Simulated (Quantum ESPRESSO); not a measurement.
**Energy of Mo3Si along an even scaling of the cell**

System: Mo3Si (8 atoms in the cell).
Method: Kohn-Sham DFT of a periodic cell, LDA, GBRV 1.5 LDA, no spin polarisation (Quantum ESPRESSO 7.5).

The 7 runs differ only in the geometry, by an even scaling of the cell at fixed fractional positions. The structure derives from an entry of the Crystallography Open Database.

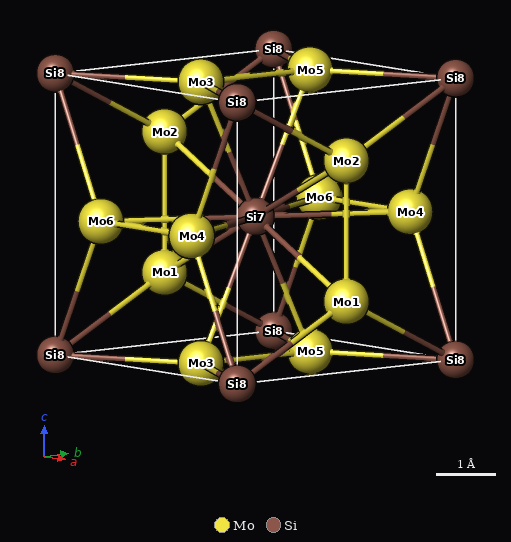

Figure 1. The structure of run 4 (ball-and-stick view of the cell of the calculation, seen at an oblique angle; atoms are numbered from 1 in the order of the input).

**Input of run 4**
```
&CONTROL
  calculation = 'scf'
  prefix = 'pwscf'
  outdir = './tmp'
  pseudo_dir = './pseudo'
  tstress = .true.
  disk_io = 'nowf'
/
&SYSTEM
  ibrav = 0
  nat = 8
  ntyp = 2
  ecutwfc = 45
  ecutrho = 360
  nbnd = 60
  occupations = 'smearing'
  smearing = 'fd'
  degauss = 0.00367493
/
&ELECTRONS
  conv_thr = 1.6d-09
  electron_maxstep = 120
  mixing_beta = 0.5
/
ATOMIC_SPECIES
Mo    95.9500 mo_lda_v1.uspp.F.UPF
Si    28.0850 si_lda_v1.uspp.F.UPF
CELL_PARAMETERS angstrom
   4.8890000000    0.0000000000    0.0000000000
   0.0000000000    4.8890000000    0.0000000000
   0.0000000000    0.0000000000    4.8890000000
ATOMIC_POSITIONS crystal
Mo     0.0000000000    0.5000000000    0.2500000000
Mo     0.0000000000    0.5000000000    0.7500000000
Mo     0.5000000000    0.2500000000    0.0000000000
Mo     0.7500000000    0.0000000000    0.5000000000
Mo     0.5000000000    0.7500000000    0.0000000000
Mo     0.2500000000    0.0000000000    0.5000000000
Si     0.5000000000    0.5000000000    0.5000000000
Si     0.0000000000    0.0000000000    0.0000000000
K_POINTS automatic
6 6 6 0 0 0
```

Command:
```bash
OMP_NUM_THREADS=1 mpirun -n 2 pw.x -nk 2 -in pw.in > pw.out
```

Run 2 differs from it as follows:
```diff
-   4.8890000000    0.0000000000    0.0000000000
-   0.0000000000    4.8890000000    0.0000000000
-   0.0000000000    0.0000000000    4.8890000000
+   4.8229243326    0.0000000000    0.0000000000
+   0.0000000000    4.8229243326    0.0000000000
+   0.0000000000    0.0000000000    4.8229243326
```

**Results, with one run withheld**

```tsv
run	volume per atom (Å³)	free energy per atom, from the lowest run given (meV)	pressure (GPa)
1	13.731	7.11	7.72
2	14.023	?	?
3	14.315	0.00	−4.20
4	14.607	11.59	−9.24
5	14.899	31.94	−13.77
6	15.192	60.10	−17.81
7	15.484	95.19	−21.43
```

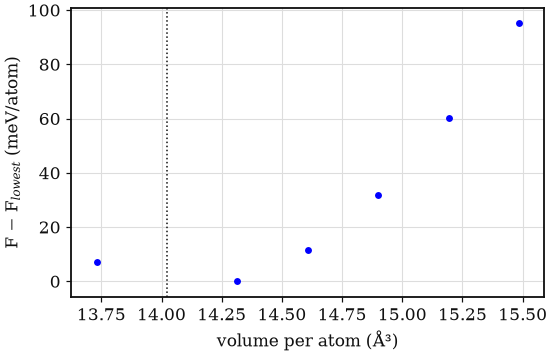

Figure 2. Free energy per atom of the runs given; the dotted line marks run 2.

Fit the runs given and predict run 2.

A cubic polynomial in V^(−2/3) (the Birch–Murnaghan form), fitted to the 6 runs given, misses them by at most 0.02 meV per atom. With x = V^(−2/3) − 0.16675 Å⁻², it reads F = 16.278 − 8340.9 x + 9.2544e+05 x² + 1.1527e+06 x³ (meV per atom). At run 2 it gives −1.89 meV per atom, and the run itself gives −1.90. The slope of the fit gives a pressure −dF/dV of 1.84 GPa there, and the run prints 1.43 GPa. The two needn't agree exactly: the fit is approximate, and the printed stress carries an error of its own. The fit has its minimum at 14.115 Å³ per atom, where V d²F/dV² gives 278 GPa: the bulk modulus at this level, since symmetry fixes the shape and the positions.

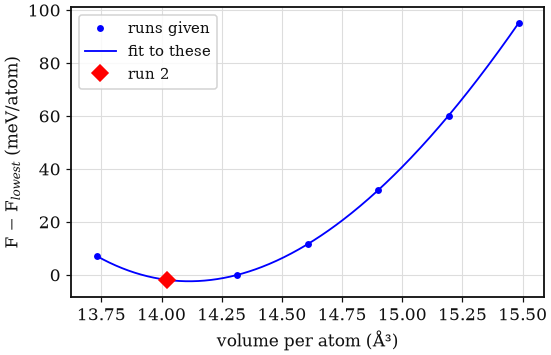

Figure 3. The fit and the withheld run.

**Some lines of the output (run 2)**
```
[...]
     unit-cell volume          =     757.0559 (a.u.)^3
     number of k points=    20  Fermi-Dirac smearing, width (Ry)=  0.0037
     total energy              =    -856.45265972 Ry
     total energy              =    -856.46682675 Ry
     total energy              =    -856.46944880 Ry
     total energy              =    -856.46959559 Ry
     total energy              =    -856.46960427 Ry
     total energy              =    -856.46960564 Ry
     total energy              =    -856.46960579 Ry
     the Fermi energy is    20.6413 ev
!    total energy              =    -856.46960580 Ry
     The total energy is F=E-TS. E is the sum of the following terms:
     Computing stress (Cartesian axis) and pressure
          total   stress  (Ry/bohr**3)                   (kbar)     P=       14.26
```

Notes on the run: negative rho.

Timing: 7 timed runs behind this (LDA single point; inputs of 8 atoms) took 39 to 55 s of wall time each (median 40 s), on 2 MPI ranks of Intel Xeon Platinum 8488C (Sapphire Rapids). The hosts were shared with other jobs.
